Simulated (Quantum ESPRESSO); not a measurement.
# Electronic-structure run, with input and output: CsPbCl3 (part 3 of 3)

The same run, continued: CsPbCl3 (Pm-3m, 5 atoms in the cell); Kohn-Sham DFT of a periodic cell, r2SCAN, SG15 PBE 1.2, no spin polarisation (Quantum ESPRESSO 7.5); cutoff 789.13 eV, 5×5×5 k-mesh, fermi-dirac of 0.05 eV. The structure derives from an entry of the Crystallography Open Database.

Geometry of the input (Å; fractional positions):
```
5.6050  0.0000  0.0000
0.0000  5.6050  0.0000
0.0000  0.0000  5.6050
Pb 0.5000  0.5000  0.5000
Cs 0.0000  0.0000  0.0000
Cl 0.5000  0.0000  0.5000
Cl 0.0000  0.5000  0.5000
Cl 0.5000  0.5000  0.0000
```

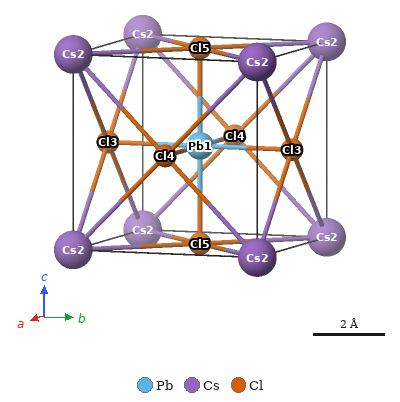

**Figure 1.** The structure as given in the input (ball-and-stick view of the cell of the calculation, seen slightly off an axis; atoms are numbered from 1 in the order of the input).

### Output, continued
```
   -18.0519 -12.7307 -12.6160 -12.3968 -12.3967 -12.3956 -11.6620 -11.3730
   -11.0731  -4.6197  -4.3513  -4.3469  -4.3195  -0.1865   0.0770   0.5942
     0.8760   1.0322   1.3560   1.3825   1.4689   2.1804   7.2498   8.5513
     8.6404   9.5506   9.9951  10.0574  10.7074  10.9307  11.1037

          k = 0.2000-0.2000-0.4000 (  8850 PWs)   bands (ev):

   -18.0519 -12.7307 -12.6160 -12.3968 -12.3967 -12.3956 -11.6620 -11.3730
   -11.0731  -4.6197  -4.3513  -4.3469  -4.3195  -0.1865   0.0770   0.5942
     0.8760   1.0322   1.3560   1.3825   1.4689   2.1804   7.2498   8.5513
     8.6404   9.5506   9.9951  10.0574  10.7074  10.9307  11.1037

          k = 0.2000-0.2000-0.2000 (  8868 PWs)   bands (ev):

   -18.0530 -12.7310 -12.7310 -12.3956 -12.3956 -12.3956 -11.8077 -11.0747
   -11.0747  -4.3469  -4.3469  -4.3180  -4.2362  -0.2478  -0.2478   0.3080
     1.0217   1.0217   1.3959   1.4135   1.4135   1.4191   8.5703   8.8053
     8.8053   9.3045   9.5719   9.5719  10.5403  10.5403  10.8758

          k = 0.4000 0.0000 0.0000 (  8866 PWs)   bands (ev):

   -18.0532 -12.8228 -12.6725 -12.3961 -12.3961 -12.3942 -11.6969 -11.3535
   -10.8759  -4.3281  -4.3224  -4.3224  -3.9974  -0.7351  -0.7351   0.6611
     1.1516   1.1706   1.1706   1.2626   1.2626   1.9558   7.6010   9.0693
     9.5477   9.7238   9.7238   9.8189  10.2344  11.2875  11.2875

          k = 0.4000 0.0000 0.2000 (  8869 PWs)   bands (ev):

   -18.0525 -12.7876 -12.6339 -12.3967 -12.3960 -12.3949 -11.6780 -11.3655
   -10.9759  -4.3441  -4.3354  -4.3167  -4.3136  -0.6912  -0.0838   0.6031
     1.0017   1.1406   1.2073   1.2578   1.4348   2.0797   7.4321   8.8192
     9.3873   9.5667   9.7427   9.9747  10.4304  10.9761  11.0866

          k = 0.4000 0.0000 0.4000 (  8878 PWs)   bands (ev):

   -18.0514 -12.7587 -12.5257 -12.3978 -12.3960 -12.3960 -11.5972 -11.4423
   -11.1499  -4.7023  -4.3576  -4.3490  -4.3075  -0.6143   0.5016   0.7757
     0.9967   1.0927   1.1119   1.2369   1.6254   2.6270   7.1468   7.2074
     9.3505   9.8900  10.0709  10.6595  10.7435  10.7592  10.8801

          k = 0.4000 0.0000-0.4000 (  8878 PWs)   bands (ev):

   -18.0514 -12.7587 -12.5257 -12.3978 -12.3960 -12.3960 -11.5972 -11.4423
   -11.1499  -4.7023  -4.3576  -4.3490  -4.3075  -0.6143   0.5016   0.7757
     0.9967   1.0927   1.1119   1.2369   1.6254   2.6270   7.1468   7.2074
     9.3505   9.8900  10.0709  10.6595  10.7435  10.7592  10.8801

          k = 0.4000 0.0000-0.2000 (  8869 PWs)   bands (ev):

   -18.0525 -12.7876 -12.6339 -12.3967 -12.3960 -12.3949 -11.6780 -11.3655
   -10.9759  -4.3441  -4.3354  -4.3167  -4.3136  -0.6912  -0.0838   0.6031
     1.0017   1.1406   1.2073   1.2578   1.4348   2.0797   7.4321   8.8192
     9.3873   9.5667   9.7427   9.9748  10.4304  10.9762  11.0867

          k = 0.4000 0.2000 0.0000 (  8869 PWs)   bands (ev):

   -18.0525 -12.7876 -12.6339 -12.3967 -12.3960 -12.3949 -11.6780 -11.3655
   -10.9759  -4.3441  -4.3354  -4.3167  -4.3136  -0.6912  -0.0838   0.6031
     1.0017   1.1406   1.2073   1.2578   1.4348   2.0797   7.4321   8.8192
     9.3873   9.5667   9.7427   9.9747  10.4304  10.9761  11.0867

          k = 0.4000 0.2000 0.2000 (  8850 PWs)   bands (ev):

   -18.0519 -12.7307 -12.6160 -12.3968 -12.3967 -12.3956 -11.6620 -11.3730
   -11.0731  -4.6197  -4.3513  -4.3469  -4.3195  -0.1865   0.0770   0.5942
     0.8760   1.0322   1.3560   1.3825   1.4689   2.1804   7.2498   8.5513
     8.6404   9.5506   9.9951  10.0574  10.7074  10.9307  11.1037

          k = 0.4000 0.2000 0.4000 (  8876 PWs)   bands (ev):

   -18.0509 -12.6798 -12.5256 -12.3979 -12.3967 -12.3967 -11.5911 -11.4406
   -11.2411  -4.9848  -4.3688  -4.3640  -4.3327   0.0019   0.5599   0.7513
     0.8219   0.9963   1.3849   1.4269   1.6279   2.7255   6.9471   7.0132
     8.3097   9.9189  10.2765  10.3758  10.6424  10.7707  11.1686

          k = 0.4000 0.2000-0.4000 (  8876 PWs)   bands (ev):

   -18.0509 -12.6798 -12.5256 -12.3979 -12.3967 -12.3967 -11.5911 -11.4406
   -11.2411  -4.9848  -4.3688  -4.3640  -4.3327   0.0019   0.5599   0.7513
     0.8219   0.9963   1.3849   1.4269   1.6279   2.7255   6.9471   7.0132
     8.3097   9.9189  10.2765  10.3758  10.6424  10.7706  11.1687

          k = 0.4000 0.2000-0.2000 (  8850 PWs)   bands (ev):

   -18.0519 -12.7307 -12.6160 -12.3968 -12.3967 -12.3956 -11.6620 -11.3730
   -11.0731  -4.6197  -4.3513  -4.3469  -4.3195  -0.1865   0.0770   0.5942
     0.8760   1.0322   1.3560   1.3825   1.4689   2.1804   7.2498   8.5513
     8.6404   9.5506   9.9951  10.0574  10.7074  10.9307  11.1037

          k = 0.4000 0.4000 0.0000 (  8878 PWs)   bands (ev):

   -18.0514 -12.7587 -12.5257 -12.3978 -12.3960 -12.3960 -11.5972 -11.4423
   -11.1499  -4.7023  -4.3576  -4.3490  -4.3075  -0.6143   0.5016   0.7757
     0.9967   1.0927   1.1119   1.2369   1.6254   2.6270   7.1468   7.2074
     9.3505   9.8900  10.0709  10.6595  10.7435  10.7592  10.8801

          k = 0.4000 0.4000 0.2000 (  8876 PWs)   bands (ev):

   -18.0509 -12.6798 -12.5256 -12.3979 -12.3967 -12.3967 -11.5911 -11.4406
   -11.2411  -4.9848  -4.3688  -4.3640  -4.3327   0.0019   0.5599   0.7513
     0.8219   0.9963   1.3849   1.4269   1.6279   2.7255   6.9471   7.0132
     8.3097   9.9189  10.2765  10.3758  10.6424  10.7707  11.1686

          k = 0.4000 0.4000 0.4000 (  8847 PWs)   bands (ev):

   -18.0499 -12.5255 -12.5255 -12.3979 -12.3979 -12.3979 -11.5600 -11.4379
   -11.4379  -5.3438  -4.3868  -4.3868  -4.3737   0.6474   0.7119   0.7119
     0.9539   0.9539   1.6133   1.6133   1.6448   3.2028   6.6421   6.6421
     6.7735   9.8454  10.2326  10.2326  10.2740  11.1578  11.1578

          k = 0.4000 0.4000-0.4000 (  8847 PWs)   bands (ev):

   -18.0499 -12.5255 -12.5255 -12.3979 -12.3979 -12.3979 -11.5600 -11.4379
   -11.4379  -5.3438  -4.3868  -4.3868  -4.3737   0.6474   0.7119   0.7119
     0.9539   0.9539   1.6133   1.6133   1.6448   3.2028   6.6421   6.6421
     6.7735   9.8454  10.2326  10.2326  10.2740  11.1578  11.1578

          k = 0.4000 0.4000-0.2000 (  8876 PWs)   bands (ev):

   -18.0509 -12.6798 -12.5256 -12.3979 -12.3967 -12.3967 -11.5911 -11.4406
   -11.2411  -4.9848  -4.3688  -4.3640  -4.3327   0.0019   0.5599   0.7513
     0.8219   0.9963   1.3849   1.4269   1.6279   2.7255   6.9471   7.0132
     8.3097   9.9189  10.2765  10.3758  10.6424  10.7706  11.1686

          k = 0.4000-0.4000 0.0000 (  8878 PWs)   bands (ev):

   -18.0514 -12.7587 -12.5257 -12.3978 -12.3960 -12.3960 -11.5972 -11.4423
   -11.1499  -4.7023  -4.3576  -4.3490  -4.3075  -0.6143   0.5016   0.7757
     0.9967   1.0927   1.1119   1.2369   1.6254   2.6270   7.1468   7.2074
     9.3505   9.8900  10.0709  10.6595  10.7435  10.7592  10.8801

          k = 0.4000-0.4000 0.2000 (  8876 PWs)   bands (ev):

   -18.0509 -12.6798 -12.5256 -12.3979 -12.3967 -12.3967 -11.5911 -11.4406
   -11.2411  -4.9848  -4.3688  -4.3640  -4.3327   0.0019   0.5599   0.7513
     0.8219   0.9963   1.3849   1.4269   1.6279   2.7255   6.9471   7.0132
     8.3097   9.9189  10.2765  10.3758  10.6424  10.7706  11.1686

          k = 0.4000-0.4000 0.4000 (  8847 PWs)   bands (ev):

   -18.0499 -12.5255 -12.5255 -12.3979 -12.3979 -12.3979 -11.5600 -11.4379
   -11.4379  -5.3438  -4.3868  -4.3868  -4.3737   0.6474   0.7119   0.7119
     0.9539   0.9539   1.6133   1.6133   1.6448   3.2028   6.6421   6.6421
     6.7735   9.8454  10.2326  10.2326  10.2740  11.1578  11.1578

          k = 0.4000-0.4000-0.4000 (  8847 PWs)   bands (ev):

   -18.0499 -12.5255 -12.5255 -12.3979 -12.3979 -12.3979 -11.5600 -11.4379
   -11.4379  -5.3438  -4.3868  -4.3868  -4.3737   0.6474   0.7119   0.7119
     0.9539   0.9539   1.6133   1.6133   1.6448   3.2028   6.6421   6.6421
     6.7735   9.8454  10.2326  10.2326  10.2740  11.1578  11.1578

          k = 0.4000-0.4000-0.2000 (  8876 PWs)   bands (ev):

   -18.0509 -12.6798 -12.5256 -12.3979 -12.3967 -12.3967 -11.5911 -11.4406
   -11.2411  -4.9848  -4.3688  -4.3640  -4.3327   0.0019   0.5599   0.7513
     0.8219   0.9963   1.3849   1.4269   1.6279   2.7255   6.9471   7.0132
     8.3097   9.9189  10.2765  10.3758  10.6424  10.7706  11.1686

          k = 0.4000-0.2000 0.0000 (  8869 PWs)   bands (ev):

   -18.0525 -12.7876 -12.6339 -12.3967 -12.3960 -12.3949 -11.6780 -11.3655
   -10.9759  -4.3441  -4.3354  -4.3167  -4.3136  -0.6912  -0.0838   0.6031
     1.0017   1.1406   1.2073   1.2578   1.4348   2.0797   7.4321   8.8192
     9.3873   9.5667   9.7427   9.9747  10.4304  10.9761  11.0867

          k = 0.4000-0.2000 0.2000 (  8850 PWs)   bands (ev):

   -18.0519 -12.7307 -12.6160 -12.3968 -12.3967 -12.3956 -11.6620 -11.3730
   -11.0731  -4.6197  -4.3513  -4.3469  -4.3195  -0.1865   0.0770   0.5942
     0.8760   1.0322   1.3560   1.3825   1.4689   2.1804   7.2498   8.5513
     8.6404   9.5506   9.9951  10.0574  10.7074  10.9308  11.1038

          k = 0.4000-0.2000 0.4000 (  8876 PWs)   bands (ev):

   -18.0509 -12.6798 -12.5256 -12.3979 -12.3967 -12.3967 -11.5911 -11.4406
   -11.2411  -4.9848  -4.3688  -4.3640  -4.3327   0.0019   0.5599   0.7513
     0.8219   0.9963   1.3849   1.4269   1.6279   2.7255   6.9471   7.0132
     8.3097   9.9189  10.2765  10.3758  10.6424  10.7706  11.1687

          k = 0.4000-0.2000-0.4000 (  8876 PWs)   bands (ev):

   -18.0509 -12.6798 -12.5256 -12.3979 -12.3967 -12.3967 -11.5911 -11.4406
   -11.2411  -4.9848  -4.3688  -4.3640  -4.3327   0.0019   0.5599   0.7513
     0.8219   0.9963   1.3849   1.4269   1.6279   2.7255   6.9471   7.0132
     8.3097   9.9189  10.2765  10.3758  10.6424  10.7707  11.1687

          k = 0.4000-0.2000-0.2000 (  8850 PWs)   bands (ev):

   -18.0519 -12.7307 -12.6160 -12.3968 -12.3967 -12.3956 -11.6620 -11.3730
   -11.0731  -4.6197  -4.3513  -4.3469  -4.3195  -0.1865   0.0770   0.5942
     0.8760   1.0322   1.3560   1.3825   1.4689   2.1804   7.2498   8.5513
     8.6404   9.5506   9.9951  10.0574  10.7074  10.9307  11.1038

     the Fermi energy is     5.1500 ev

!    total energy              =    -243.91108650 Ry
     estimated scf accuracy    <          2.9E-09 Ry
     smearing contrib. (-TS)   =      -0.00000000 Ry
     internal energy E=F+TS    =    -243.91108650 Ry

     The total energy is F=E-TS. E is the sum of the following terms:
     one-electron contribution =     -95.72197212 Ry
     hartree contribution      =      64.27663674 Ry
     xc contribution           =     -37.52432901 Ry
     ewald contribution        =    -174.94142211 Ry

     convergence has been achieved in  11 iterations

     Forces acting on atoms (cartesian axes, Ry/au):

     atom    1 type  1   force =    -0.00000163   -0.00000642   -0.00000504
     atom    2 type  2   force =     0.00000037    0.00000170    0.00000129
     atom    3 type  3   force =     0.00000047    0.00000223    0.00000107
     atom    4 type  3   force =     0.00000050    0.00000123    0.00000093
     atom    5 type  3   force =     0.00000029    0.00000127    0.00000176

     Total force =     0.000009     Total SCF correction =     0.000006
     SCF correction compared to forces is large: reduce conv_thr to get better values

     Computing stress (Cartesian axis) and pressure

          total   stress  (Ry/bohr**3)                   (kbar)     P=        5.21
   0.00003545   0.00000000   0.00000000            5.21        0.00        0.00
   0.00000000   0.00003545  -0.00000000            0.00        5.21       -0.00
   0.00000000  -0.00000000   0.00003545            0.00       -0.00        5.21

=------------------------------------------------------------------------------=
   JOB DONE.
=------------------------------------------------------------------------------=
```

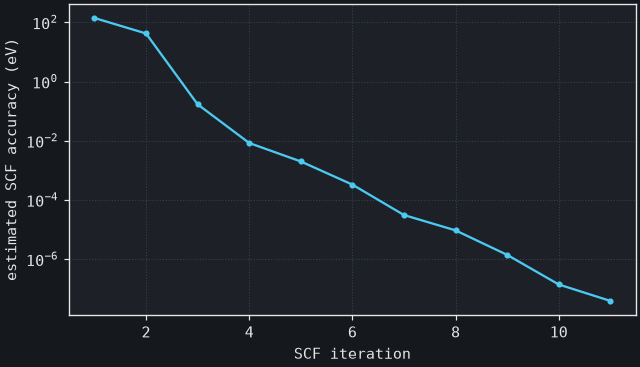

**Figure 2.** Convergence of the self-consistent field: estimated SCF accuracy against the iteration. The field takes 11 iterations in all.

### Summary

```json
{"quantity": "outcome", "value": "converged"}
{"quantity": "space group (tolerance 0.01 Å)", "value": "Pm-3m (221)"}
{"quantity": "electrons treated", "value": "44"}
{"quantity": "free energy", "value": "−3318.5794 eV"}
{"quantity": "Fermi energy of the self-consistent step", "value": "5.150 eV"}
{"quantity": "gap on the k-point mesh", "value": "3.44 eV"}
{"quantity": "gap on the band path", "value": "2.46 eV"}
{"quantity": "pressure", "value": "0.52 GPa"}
{"quantity": "largest force (length of the vector)", "value": "under 0.001 eV/Å"}
{"quantity": "wall time", "value": "5.4 min (CPU time 11 min)"}
{"quantity": "peak memory", "value": "0.58 GiB"}
```

### Notes

Further notes kept with the run: potentials made for another functional; this file of Cl or I parts from the other sets. Notes on the run: SCF correction compared to forces is large. Points of doubt noted for this run: potentials made for another functional; this file of cl or i parts from the other sets. Spin–orbit coupling is left out, which matters for Pb.

Hardware: 2 MPI ranks of AMD EPYC 9R45 (Zen 5). The host was shared with other jobs.
